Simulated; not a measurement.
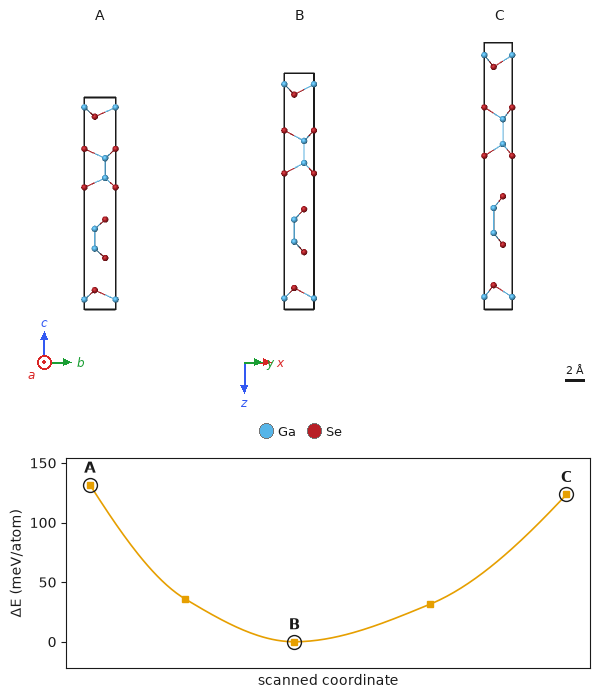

A scan of a crystal of GaSe (R3m) along one coordinate. x, y and z are the Cartesian axes of the input. A ball-and-stick model of the conventional cell (3 times the calculation's cell), seen along the a axis. Lengths and directions refer to the drawn axes.

These are results of DFT LDA, scalar-relativistic, plane waves, PAW, not measurements. (plane-wave cutoff 420 eV; k-point mesh 9 × 9 × 9; occupations gaussian; smearing width 0.05 eV; no spin polarisation). Energies (free energies at the smearing named) are counted from the cell as listed in its source, which wasn't relaxed.

Q: What is being scanned?

A: The ratio of the cell's length along z to its lengths across, counted as 1 for the reference, is changed at fixed volume (a c/a path), with the atoms kept at their fractional coordinates. In the frames the relative ratio is 0.85 (A), 1.00 (B), 1.20 (C). Of the computed points the lowest is at the relative ratio 1.00, 0.0 meV/atom. The unrelaxed reference is under a pressure of −2.3 GPa. The distortion keeps the space group R3m. At the relative ratio 1.20 the cell of the drawing goes a 3.774 → 3.552 Å, b 3.774 → 3.552 Å, c 26.114 → 29.489 Å.

Time and hardware: 5 of the runs behind this (LDA single point; inputs of 4 atoms) needed 18 to 22 s of wall time each (median 20 s), on one thread (processor not recorded). The program was a development build.
